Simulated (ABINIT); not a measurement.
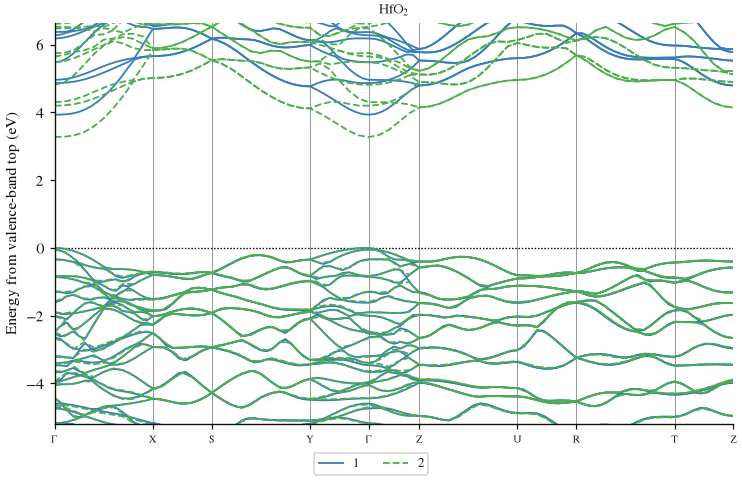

Band structures of HfO$_{2}$, space group Pnma (No. 62), 12 atoms in the cell (a = 5.56 Å, b = 3.33 Å, c = 6.50 Å, α = 90.00°, β = 90.00°, γ = 90.00°), by two methods on the same cell. Each is counted from its own valence-band top.

> Which curve is which? The methods: r2SCAN, LDA.

1 is r2SCAN; 2 is LDA. r2SCAN gives a gap of 3.93 eV along the path and LDA gives a gap of 3.27 eV along the path.

Settings. r2SCAN: JTH PAW PBE v2.0, no spin polarisation, no spin-orbit coupling, 3×5×2 k mesh, 762 eV cutoff, Fermi-Dirac smearing of 0.05 eV (ABINIT). LDA: JTH PAW LDA v2.0, no spin polarisation, no spin-orbit coupling, 4×7×3 k mesh, 626 eV cutoff, Fermi-Dirac smearing of 0.05 eV (ABINIT 10.8.3 (patched build)).

In reduced coordinates of the cell that was run, X is (0, −0.5, 0), S is (−0.5, −0.5, 0), Y is (−0.5, 0, 0), Z is (0, 0, −0.5), U is (0, −0.5, −0.5), R is (−0.5, −0.5, −0.5) and T is (−0.5, 0, −0.5). Bands are joined in order of energy. The cell is at −17 GPa in LDA and −7 GPa in r2SCAN. Spin-orbit coupling is left out, which matters for Hf. LDA, GGA and most meta-GGA functionals understate gaps. The usual form of HfO2 is monoclinic. r2SCAN: the k mesh is coarse, so the values aren't converged. r2SCAN: the PAW data sets were made with another functional.

Wall-clock times with 12 atoms in the input: LDA band structure, 23 min on one thread of Arm Neoverse V2; r2SCAN band structure, 34 min on 4 MPI ranks of Intel Xeon Platinum 8488C (Sapphire Rapids). Launch command of the longer: `mpirun --bind-to none -np 4 abinit run.abi > log 2>&1`. The times give a sense of scale, and aren't a controlled comparison. The hosts were shared, so the times are rough.
